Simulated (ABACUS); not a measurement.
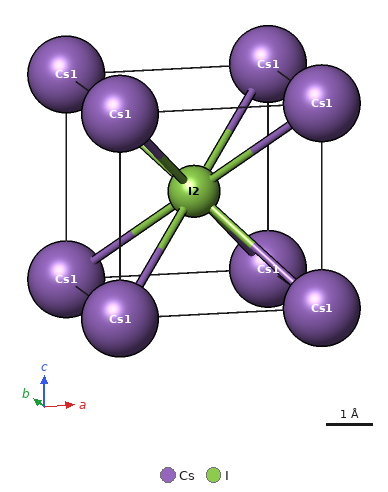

Figure 1. The input geometry (ball-and-stick view of the cell of the calculation, seen slightly off an axis; atoms are numbered from 1 in the order of the input).

# Run report: CsI, band-structure run

System: CsI (2 atoms in the cell).
Method: Kohn-Sham DFT of a periodic cell, r2SCAN, SG15 ONCV 1.2 PBE, no spin polarisation (ABACUS 3.10.1).

The structure derives from an entry of the Crystallography Open Database. It belongs to a series of runs on one base structure; here: bands on the converged density.

## The input
```
INPUT_PARAMETERS
suffix              CsI
calculation         nscf
basis_type          pw
pseudo_dir          ./
symmetry            -1
dft_functional      MGGA_X_R2SCAN+MGGA_C_R2SCAN
ecutwfc             82.0
pseudo_rcut         10
nspin               1
nbands              23
ks_solver           dav
smearing_method     fd
smearing_sigma      0.00367493
scf_thr             1e-08
scf_nmax            100
mixing_type         broyden
mixing_beta         0.7
mixing_tau          1
init_chg            file
pw_diag_thr         1e-07
out_band            1
kpar                4
```

## File STRU
```
ATOMIC_SPECIES
Cs 132.9055 Cs_ONCV_PBE-1.2.upf
I 126.9045 I_ONCV_PBE-1.2.upf

LATTICE_CONSTANT
1.8897261246

LATTICE_VECTORS
4.5667000000 0.0000000000 0.0000000000
0.0000000000 4.5667000000 0.0000000000
0.0000000000 0.0000000000 4.5667000000

ATOMIC_POSITIONS
Direct

Cs
0.0
1
0.0000000000 0.0000000000 0.0000000000 1 1 1

I
0.0
1
0.5000000000 0.5000000000 0.5000000000 1 1 1
```

## File KPT
```
K_POINTS
8
Line
0.00000000 0.00000000 0.00000000 10 // G
0.00000000 0.50000000 0.00000000 10 // X
0.50000000 0.50000000 0.00000000 10 // M
0.00000000 0.00000000 0.00000000 10 // G
0.50000000 0.50000000 0.50000000 10 // R
0.00000000 0.50000000 0.00000000 1 // X
0.50000000 0.50000000 0.00000000 10 // M
0.50000000 0.50000000 0.50000000 1 // R
```

Machine: 4 threads of Intel Xeon @ 2.90GHz (Ice Lake), 16 GiB of memory available, shared host.

Run as:
```bash
OMP_NUM_THREADS=1 mpirun -np 4 abacus > log
```

## Log
```
ABACUS v3.10.1

               Atomic-orbital Based Ab-initio Computation at UStc

 ------------------------------------------------------------------------------------

 READING GENERAL INFORMATION
                           global_out_dir = OUT.CsI/
                           global_in_card = INPUT
                               pseudo_dir = ./
                              orbital_dir =
                                    DSIZE = 4
                                    GSIZE = 1

 READING UNITCELL INFORMATION
                                    ntype = 2
                  lattice constant (Bohr) = 1.88973
              lattice constant (Angstrom) = 1

 READING ATOM TYPE 1
                               atom label = Cs
                      L=0, number of zeta = 1
                      L=1, number of zeta = 1
                      L=2, number of zeta = 1
             number of atom for this type = 1

 READING ATOM TYPE 2
                               atom label = I
                      L=0, number of zeta = 1
                      L=1, number of zeta = 1
                      L=2, number of zeta = 1
             number of atom for this type = 1

                        TOTAL ATOM NUMBER = 2
DIRECT COORDINATES
    atom                   x                   y                   z     mag                  vx                  vy                  vz
taud_Cs1            0.0000000000        0.0000000000        0.0000000000  0.0000        0.0000000000        0.0000000000        0.0000000000
taud_I1            0.5000000000        0.5000000000        0.5000000000  0.0000        0.0000000000        0.0000000000        0.0000000000

                          Volume (Bohr^3) = 642.694
                             Volume (A^3) = 95.2373

 Lattice vectors: (Cartesian coordinate: in unit of a_0)
              +4.5667                  +0                  +0
                   +0             +4.5667                  +0
                   +0                  +0             +4.5667
 Reciprocal vectors: (Cartesian coordinate: in unit of 2 pi/a_0)
            +0.218977                  -0                  +0
                   -0           +0.218977                  -0
                   +0                  -0           +0.218977
 The esolver type has been set to : ksdft_pw

                PAO radial cut off (Bohr) = 10

 Read in pseudopotential file is Cs_ONCV_PBE-1.2.upf
                     pseudopotential type = NC
          exchange-correlation functional = PBE
                 nonlocal core correction = 0
                        valence electrons = 9
                                     lmax = 2
                           number of zeta = 0
                     number of projectors = 6
                           L of projector = 0
                           L of projector = 0
                           L of projector = 1
                           L of projector = 1
                           L of projector = 2
                           L of projector = 2
 XC functional updated to : MGGA_X_R2SCAN+MGGA_C_R2SCAN
          exchange-correlation functional = MGGA_X_R2SCAN+MGGA_C_R2SCAN
                PAO radial cut off (Bohr) = 10

 Read in pseudopotential file is I_ONCV_PBE-1.2.upf
                     pseudopotential type = NC
          exchange-correlation functional = PBE
                 nonlocal core correction = 0
                        valence electrons = 17
                                     lmax = 2
                           number of zeta = 0
                     number of projectors = 6
                           L of projector = 0
                           L of projector = 0
                           L of projector = 1
                           L of projector = 1
                           L of projector = 2
                           L of projector = 2
 XC functional updated to : MGGA_X_R2SCAN+MGGA_C_R2SCAN
          exchange-correlation functional = MGGA_X_R2SCAN+MGGA_C_R2SCAN
     initial pseudo atomic orbital number = 0

 SETUP THE ELECTRONS NUMBER
            electron number of element Cs = 9
      total electron number of element Cs = 9
             electron number of element I = 17
       total electron number of element I = 17
            AUTOSET number of electrons:  = 26
                           occupied bands = 13
                                   NBANDS = 23
                                   NLOCAL = 18

%%%%%%%%%%%%%%%%%%%%%%%%%%%%%%%%%%%%%%%%%%%%%%%%%%%%%%%%%%%%%%%%%%%%%%%%%%%%%%%%%%%%%%%%%%%%%%%%%%%%%%%%%%
 Warning: the number of valence electrons in pseudopotential > 1 for Cs: [Xe] 6s1
 Warning: the number of valence electrons in pseudopotential > 7 for I: [Kr] 4d10 5s2 5p5
 Pseudopotentials with additional electrons can yield (more) accurate outcomes, but may be less efficient.
 If you're confident that your chosen pseudopotential is appropriate, you can safely ignore this warning.
%%%%%%%%%%%%%%%%%%%%%%%%%%%%%%%%%%%%%%%%%%%%%%%%%%%%%%%%%%%%%%%%%%%%%%%%%%%%%%%%%%%%%%%%%%%%%%%%%%%%%%%%%%

 SETUP THE PLANE WAVE BASIS
 energy cutoff for charge/potential (unit:Ry) = 328
            fft grid for charge/potential = [ 50, 50, 50 ]
                        fft grid division = [ 1, 1, 1 ]
        big fft grid for charge/potential = [ 50, 50, 50 ]
                                     nbxx = 125000
                                     nrxx = 125000

 SETUP PLANE WAVES FOR CHARGE/POTENTIAL
                    number of plane waves = 64373
                         number of sticks = 1941

 PARALLEL PW FOR CHARGE/POTENTIAL
     PROC   COLUMNS(POT)             PW
        1           1941          64373
 --------------- sum -------------------
        1           1941          64373
                            number of |g| = 518
                                  max |g| = 29.6335
                                  min |g| = 0

----------- Double Check Mixing Parameters Begin ------------
mixing_type: broyden
mixing_beta: 0.7
mixing_gg0: 1
mixing_gg0_min: 0.1
mixing_ndim: 8
----------- Double Check Mixing Parameters End ------------

 SETUP K-POINTS
                                    nspin = 1
                                   nkstot = 62
K-POINTS DIRECT COORDINATES
 KPOINTS    DIRECT_X    DIRECT_Y    DIRECT_Z  WEIGHT
       1  0.00000000  0.00000000  0.00000000  1.0000
       2  0.00000000  0.05000000  0.00000000  1.0000
       3  0.00000000  0.10000000  0.00000000  1.0000
       4  0.00000000  0.15000000  0.00000000  1.0000
       5  0.00000000  0.20000000  0.00000000  1.0000
       6  0.00000000  0.25000000  0.00000000  1.0000
       7  0.00000000  0.30000000  0.00000000  1.0000
       8  0.00000000  0.35000000  0.00000000  1.0000
       9  0.00000000  0.40000000  0.00000000  1.0000
      10  0.00000000  0.45000000  0.00000000  1.0000
      11  0.00000000  0.50000000  0.00000000  1.0000
      12  0.05000000  0.50000000  0.00000000  1.0000
      13  0.10000000  0.50000000  0.00000000  1.0000
      14  0.15000000  0.50000000  0.00000000  1.0000
      15  0.20000000  0.50000000  0.00000000  1.0000
      16  0.25000000  0.50000000  0.00000000  1.0000
      17  0.30000000  0.50000000  0.00000000  1.0000
      18  0.35000000  0.50000000  0.00000000  1.0000
      19  0.40000000  0.50000000  0.00000000  1.0000
      20  0.45000000  0.50000000  0.00000000  1.0000
      21  0.50000000  0.50000000  0.00000000  1.0000
      22  0.45000000  0.45000000  0.00000000  1.0000
      23  0.40000000  0.40000000  0.00000000  1.0000
      24  0.35000000  0.35000000  0.00000000  1.0000
      25  0.30000000  0.30000000  0.00000000  1.0000
      26  0.25000000  0.25000000  0.00000000  1.0000
      27  0.20000000  0.20000000  0.00000000  1.0000
      28  0.15000000  0.15000000  0.00000000  1.0000
      29  0.10000000  0.10000000  0.00000000  1.0000
      30  0.05000000  0.05000000  0.00000000  1.0000
[... 32 further k points ...]

           k-point number in this process = 16
       minimum distributed K point number = 15

[... K-POINTS CARTESIAN COORDINATES: 16 rows ...]

[... K-POINTS DIRECT COORDINATES: 16 rows ...]

 SETUP PLANE WAVES FOR WAVE FUNCTIONS
     energy cutoff for wavefunc (unit:Ry) = 82
              fft grid for wave functions = [ 50, 50, 50 ]
                    number of plane waves = 9093
                         number of sticks = 517

 PARALLEL PW FOR WAVE FUNCTIONS
     PROC   COLUMNS(POT)             PW
        1            517           9093
 --------------- sum -------------------
        1            517           9093

 SETUP NONLOCAL PSEUDOPOTENTIALS IN PLANE WAVE BASIS
 Cs non-local projectors:
 projector 1 L=0
 projector 2 L=0
 projector 3 L=1
 projector 4 L=1
 projector 5 L=2
 projector 6 L=2
 I non-local projectors:
 projector 1 L=0
 projector 2 L=0
 projector 3 L=1
 projector 4 L=1
 projector 5 L=2
 projector 6 L=2
      TOTAL NUMBER OF NONLOCAL PROJECTORS = 36

 Init Non-Local PseudoPotential table :
 Init Non-Local-Pseudopotential done.

                                     npwx = 8137

 -------------------------------------------
 NONSELF-CONSISTENT
 -------------------------------------------
                                 init_chg = file
 try to read charge from file
 Read in the charge density: OUT.CsI//CsI-CHARGE-DENSITY.restart
 try to read kinetic energy density from file
 Read in the kinetic energy density: OUT.CsI//CsI-TAU-DENSITY.restart

 PW ALGORITHM --------------- ION=   1  ELEC=   1--------------------------------

 k(1/62) Iter steps (avg)=27 threshold=1e-07

 k(2/62) Iter steps (avg)=40 threshold=1e-07
 k(3/62) Iter steps (avg)=31 threshold=1e-07
 k(4/62) Iter steps (avg)=29 threshold=1e-07
 k(5/62) Iter steps (avg)=22 threshold=1e-07
 k(6/62) Iter steps (avg)=26 threshold=1e-07
 k(7/62) Iter steps (avg)=18 threshold=1e-07
 k(8/62) Iter steps (avg)=16 threshold=1e-07
 k(9/62) Iter steps (avg)=17 threshold=1e-07
 k(10/62) Iter steps (avg)=17 threshold=1e-07
 k(11/62) Iter steps (avg)=18 threshold=1e-07
 k(12/62) Iter steps (avg)=16 threshold=1e-07
 k(13/62) Iter steps (avg)=17 threshold=1e-07
 k(14/62) Iter steps (avg)=22 threshold=1e-07
 k(15/62) Iter steps (avg)=22 threshold=1e-07
 k(16/62) Iter steps (avg)=22 threshold=1e-07
[... levels at 16 k points of this process ...]

 Density error is 0.00000000000
                          Error Threshold = 1.00000000000e-07
----------------------------------------------------------
     Energy           Rydberg                 eV
----------------------------------------------------------
 E_KohnSham     -238.6342461396      -3246.7854854332
 E_KS(sigma->0) -238.6342461396      -3246.7854854332
 E_Harris       -238.6342461396      -3246.7854854332
 E_band         -31.3880996148       -427.0570041527
 E_one_elec     -129.6377816877      -1763.8125070328
 E_Hartree      66.6452382679        906.7549850110
 E_xc           -25.5581979771       -347.7371231000
 E_Ewald        -150.0835047428      -2041.9908403115
 E_entropy(-TS) 0.0000000000         0.0000000000
 E_descf        0.0000000000         0.0000000000
 E_exx          0.0000000000         0.0000000000
 E_Fermi        0.4515686070         6.1439060937
----------------------------------------------------------

 charge density convergence is achieved
 final etot is -3246.7854854 eV
 EFERMI = 6.1439060937 eV

 STATE ENERGY(eV) AND OCCUPATIONS    NSPIN == 1
 1/16 kpoint (Cartesian) = 0.0000 0.0000 0.0000 (8121 pws)
       1       -37.9915      0.0322581
       2       -37.9915      0.0322581
       3       -37.9915      0.0322581
       4       -37.9871      0.0322581
       5       -37.9871      0.0322581
       6       -16.9876      0.0322581
       7       -7.10049      0.0322581
       8       -3.16432      0.0322581
       9       -3.16432      0.0322581
      10       -3.16432      0.0322581
      11        3.97020      0.0322581
      12        3.97020      0.0322581
      13        3.97020      0.0322581
      14        8.59828    1.54972e-23
      15        8.80466    2.49821e-25
      16        8.80466    2.49821e-25
      17        12.6167    1.93295e-58
      18        12.6167    1.93295e-58
      19        12.6167    1.93295e-58
      20        15.1553    1.72563e-80
      21        15.1553    1.72562e-80
      22        17.1321        0.00000
      23        17.1321        0.00000

 2/16 kpoint (Cartesian) = 0.0000 0.010949 0.0000 (8137 pws)
       1       -37.9915      0.0322581
       2       -37.9915      0.0322581
       3       -37.9915      0.0322581
       4       -37.9871      0.0322581
       5       -37.9871      0.0322581
       6       -16.9870      0.0322581
       7       -7.10055      0.0322581
       8       -3.16856      0.0322581
       9       -3.16278      0.0322581
      10       -3.16278      0.0322581
      11        3.92267      0.0322581
      12        3.96686      0.0322581
      13        3.96686      0.0322581
      14        8.65863    4.63460e-24
      15        8.81992    1.84102e-25
      16        8.86054    8.17044e-26
      17        12.6046    2.46527e-58
      18        12.6046    2.46527e-58
      19        12.6284    1.53083e-58
      20        14.9679    7.31664e-79
      21        15.1911    8.43146e-81
      22        17.1765        0.00000
      23        17.1766        0.00000

 3/16 kpoint (Cartesian) = 0.0000 0.021898 0.0000 (8133 pws)
       1       -37.9915      0.0322581
       2       -37.9915      0.0322581
       3       -37.9915      0.0322581
       4       -37.9871      0.0322581
       5       -37.9871      0.0322581
       6       -16.9852      0.0322581
       7       -7.10073      0.0322581
       8       -3.18067      0.0322581
       9       -3.15832      0.0322581
      10       -3.15832      0.0322581
      11        3.79105      0.0322581
      12        3.95711      0.0322581
      13        3.95711      0.0322581
      14        8.82353    1.71290e-25
      15        8.86547    7.40400e-26
      16        9.03049    2.72929e-27
      17        12.5730    4.63469e-58
      18        12.5730    4.63469e-58
      19        12.6630    7.66851e-59
      20        14.5497    3.14061e-75
      21        15.2980    9.93346e-82
      22        16.9165        0.00000
      23        16.9165        0.00000

 4/16 kpoint (Cartesian) = 0.0000 0.032846 0.0000 (8085 pws)
       1       -37.9915      0.0322581
       2       -37.9915      0.0322581
       3       -37.9915      0.0322581
       4       -37.9871      0.0322581
       5       -37.9870      0.0322581
       6       -16.9825      0.0322581
       7       -7.10113      0.0322581
       8       -3.19892      0.0322581
       9       -3.15133      0.0322581
      10       -3.15133      0.0322581
      11        3.60172      0.0322581
      12        3.94180      0.0322581
      13        3.94180      0.0322581
      14        8.94048    1.65162e-26
      15        9.06372    1.40414e-27
      16        9.30863    1.04755e-29
      17        12.5343    1.00616e-57
      18        12.5343    1.00616e-57
      19        12.7191    2.49680e-59
      20        14.0621    5.39410e-71
      21        15.4729    3.00676e-83
      22        16.3891        0.00000
      23        16.3891        0.00000

 5/16 kpoint (Cartesian) = 0.0000 0.043795 0.0000 (8101 pws)
       1       -37.9915      0.0322581
       2       -37.9915      0.0322581
       3       -37.9915      0.0322581
       4       -37.9871      0.0322581
       5       -37.9870      0.0322581
       6       -16.9790      0.0322581
       7       -7.10181      0.0322581
       8       -3.22087      0.0322581
       9       -3.14250      0.0322581
      10       -3.14250      0.0322581
      11        3.38440      0.0322581
      12        3.92231      0.0322581
      13        3.92231      0.0322581
      14        9.04335    2.11048e-27
      15        9.36404    3.45837e-30
      16        9.66545    8.33441e-33
      17        12.5025    1.90029e-57
      18        12.5025    1.90029e-57
      19        12.7942    5.55731e-60
      20        13.5698    1.01900e-66
      21        15.6988    3.27865e-85
      22        15.8729    1.00896e-86
      23        15.8729    1.00891e-86

 6/16 kpoint (Cartesian) = 0.0000 0.054744 0.0000 (8069 pws)
       1       -37.9915      0.0322581
       2       -37.9915      0.0322581
       3       -37.9915      0.0322581
       4       -37.9871      0.0322581
       5       -37.9869      0.0322581
       6       -16.9751      0.0322581
       7       -7.10281      0.0322581
       8       -3.24384      0.0322581
       9       -3.13264      0.0322581
      10       -3.13264      0.0322581
      11        3.16466      0.0322581
      12        3.90043      0.0322581
      13        3.90043      0.0322581
      14        9.17126    1.63448e-28
      15        9.71483    3.10439e-33
      16        10.0628    2.94639e-36
      17        12.4894    2.46899e-57
      18        12.4894    2.46898e-57
      19        12.8843    9.16511e-61
      20        13.0986    1.26155e-62
      21        15.3942    1.45139e-82
      22        15.3942    1.45138e-82
      23        15.8578    1.36350e-86

[... levels at 10 further k points ...]

 --------------------------------------------
 !FINAL_ETOT_IS -3246.785485433230 eV
 --------------------------------------------

 Output bands in file: OUT.CsI/BANDS_1.dat
```

## Results in brief

| quantity | value |
| --- | --- |
| outcome | converged |
| space group (tolerance 0.01 Å) | Pm-3m (221) |
| electrons treated | 26 |
| Fermi energy of the self-consistent step | 6.047 eV |
| gap on the band path | 4.55 eV |
| wall time | 100 s (CPU time 6.6 min) |
| peak memory | 0.68 GiB |
